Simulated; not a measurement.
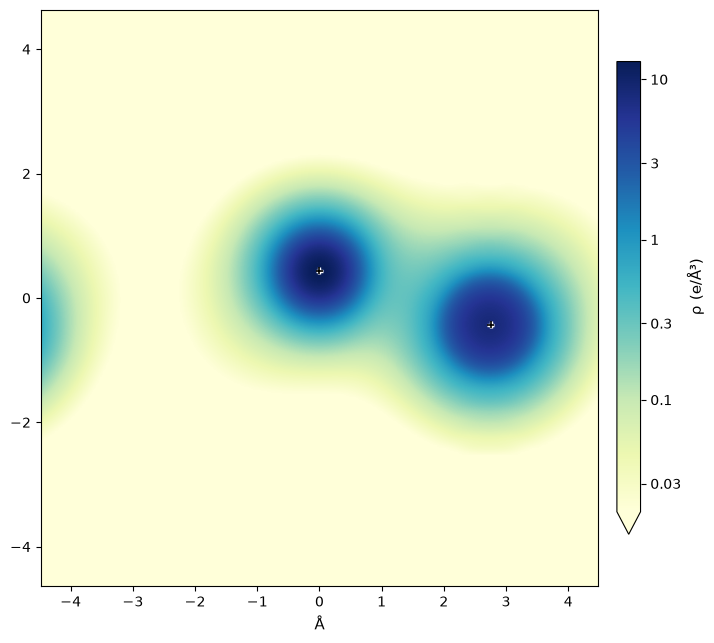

The valence charge density (pseudo) on a plane through atoms (crosses mark nuclei in the plane).

All numbers below come from an electronic-structure code, DFT PBE+D3(BJ), scalar-relativistic, plane waves, PAW.

Candidates:
A. InBi (slab), a = 4.77 Å, b = 4.77 Å, c = 28.00 Å, α = 90.00°, β = 90.00°, γ = 120.00°. 
B. WS2, a = 3.16 Å, b = 3.16 Å, c = 16.94 Å, α = 90.00°, β = 90.00°, γ = 120.00°. Space group P-6m2; a structure from a database of computed crystals, not necessarily the ambient phase.
C. BN (slab), a = 2.51 Å, b = 2.51 Å, c = 26.00 Å, α = 90.00°, β = 90.00°, γ = 60.00°. 

**Which system is this?**

Candidate A: InBi on the (110) plane of the calculation cell, a cut from vacuum to vacuum, which holds In and Bi. In–Bi (2.89 Å): the density is about 0.33 e/Å³ at the midpoint.

Run times: 3 timed runs behind this (inputs of 2 to 3 atoms) needed 23 to 49 s of wall time each, on one thread of AMD EPYC 9R14 (Zen 4), where recorded. Some hosts were shared with other jobs. The program was a development build.
